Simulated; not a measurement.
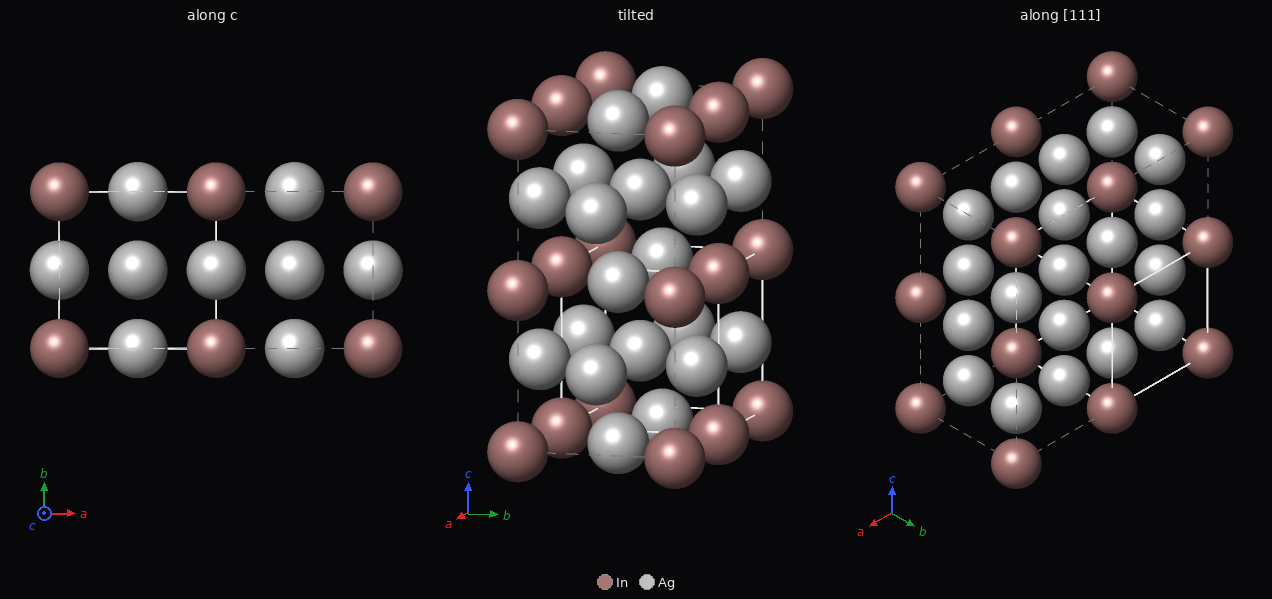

The image is a spheres-only drawing of a crystal, viewed along the c axis, slightly off an axis and along [111]. A block of 2×1×2 cells is shown, with one conventional unit cell in solid outline.

The compound is InAg3. Its lattice is primitive cubic, its space group Pm-3m (No. 221). The prototype is Cu₃Au (L1₂) type. Content of the cell: 1 In, 3 Ag (Z = 1). Each In atom has twelve Ag in a cuboctahedral arrangement around it. About every Ag there are eight Ag and four In in a cuboctahedral arrangement.

Its origin is a structure as deposited in the Crystallography Open Database. Earlier steps of the study may have refined or changed the cell and positions. It was set up as input for a calculation with the program.

Timing: the PBEsol single point behind this (4 atoms in its input) lasted 1.3 s of wall time on one thread of Arm Neoverse N1, with a peak memory of 0.18 GiB. The host was shared, so the time is rough. The program was a development build.
